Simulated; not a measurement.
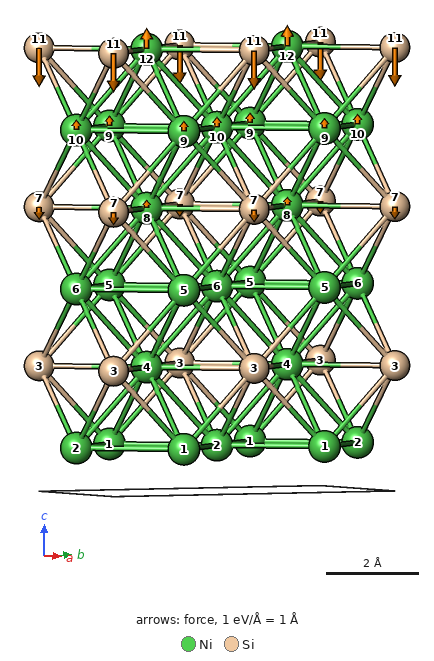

Starting geometry of a slab of composition SiNi₃ (cut from the Pm-3m phase) with the computed forces as orange arrows. The picture is a ball-and-stick view of the 1 × 2 repeat of the cell, outlined in the plane, without the vacuum, seen from a free direction.

Case: clean slab, lower half held. The slab is the (1 0 0) face of SiNi3. 6 atoms are held fixed.

These are results of DFT PBEsol, scalar-relativistic, plane waves, PAW, not measurements. Settings: plane-wave cutoff 420 eV; k-point mesh 8 × 8 × 1; occupations gaussian; smearing width 0.1 eV; no spin polarisation; dipole correction; atoms relaxed in a fixed cell; force threshold 0.03 eV/Å; at most 70 steps.

Q: Is this structure relaxed? If not, where do the atoms go?

A: It isn't relaxed: the largest force vector, on Si11, is 0.87 eV/Å. The atoms end up moving mostly along the starting forces (cosine between the two patterns 0.98). The energy falls by 96.4 meV per cell of the calculation in 3 accepted moves (4 points after the start). Largest force component left free by the constraints: 0.87 eV/Å at the start, 0.012 eV/Å at the end. 1 step only repeated the SCF at the same geometry. The largest move is that of Si11, 0.13 Å along the normal (−c). By element the largest moves are Si 0.13 Å, Ni 0.06 Å. The cell doesn't change. Near-neighbour distances that change, for instance: Ni10–Si11 2.447 → 2.343 Å, Si7–Ni10 2.447 → 2.500 Å, Ni5–Si7 2.447 → 2.407 Å, Ni10–Ni12 2.447 → 2.480 Å. Cost: 100 s on 4 threads of Arm Neoverse V1 (shared host), peak memory 1.1 GiB.
